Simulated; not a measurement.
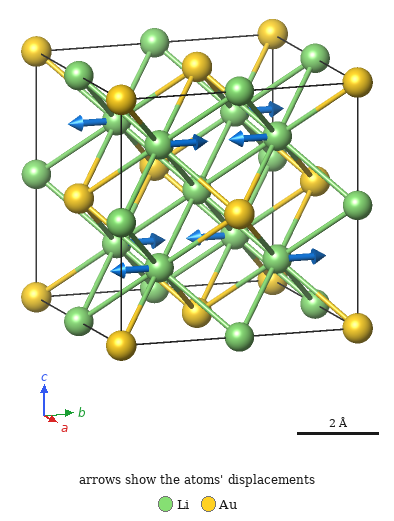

One vibrational mode of crystalline Li3Au at the zone centre. The blue arrows are the displacements of the atoms (eigenvector over the root of the mass), of arbitrary overall length and sign. Style: ball-and-stick. Shown: the conventional cell (4 times the calculation's cell), slightly off an axis. Lengths and directions refer to the drawn axes.

The calculation used DFT PBEsol, scalar-relativistic, plane waves, PAW. Settings: plane-wave cutoff 420 eV; k-point mesh 12 × 12 × 12; occupations fermi dirac; smearing width 0.15 eV; no spin polarisation.

The frequencies depend somewhat on the k-mesh and the smearing.

Question: What mode is this, and where does it lie in the spectrum?

Answer: This is the T₂g mode (triply degenerate; one member of the set is drawn) at 11.2 THz, optical level 2 of 3, counted from below, Raman-active by symmetry. The Li (4b) and Au atoms stay at rest; atoms of one kind move against one another, with no net shift of their sublattice.

Time and hardware: a run of the PBEsol phonon calculation behind this took 1.9 min (wall time) on one thread of Arm Neoverse N1, with a peak memory of 0.78 GiB. The host was shared, so the time is rough. The program was a development build.
